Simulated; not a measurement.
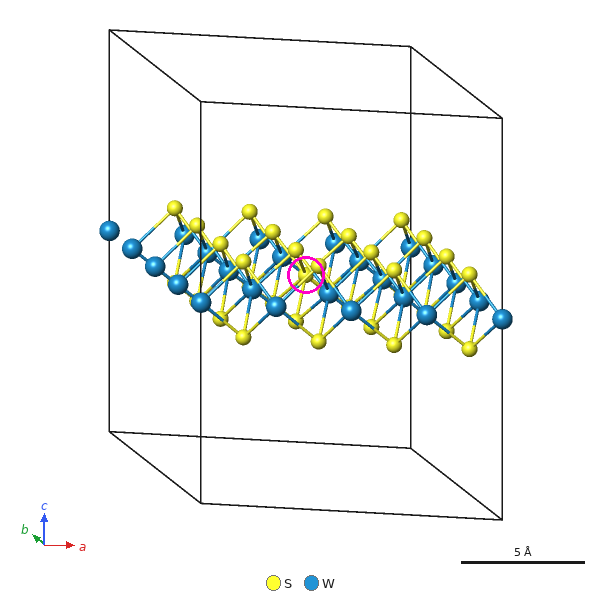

An orthographic ball-and-stick view of the structure, slightly off an axis. Lines trace the edges of the supercell. The host is WS2, in a cell of 48 sites, and the cell carries a charge of +1. A ring marks the defect's site.

Where does the cell differ from the host, and how?

Answer. Sulfur on a tungsten site (an antisite). It is bonded to six S in a trigonal prismatic arrangement at about 2.4 Å. Some metal-metal contacts may not be counted.

All computed values are from the program, DFT PBE+D3(BJ), scalar-relativistic, plane waves, PAW. Settings: a basis cut at 420 eV, a 2×2×2 k-point grid, Gaussian smearing of 0.01 eV, collinear spins.

Does the cell have a net magnetic moment?

Answer. Yes, a net moment of 1.0 μB per cell in this solution, though bands are partly filled on the k-mesh, so it needn't be a moment of the defect.

The atoms were relaxed in the host's cell with DFT PBE+D3(BJ), scalar-relativistic, plane waves, PAW.

Run time: a run of the PBE+D3(BJ) relaxation behind this (48 atoms in its input) took 12 min of wall time on 4 threads of Arm Neoverse V1, with a peak memory of 5.3 GiB. The machine was shared with other jobs. The program was a development build.
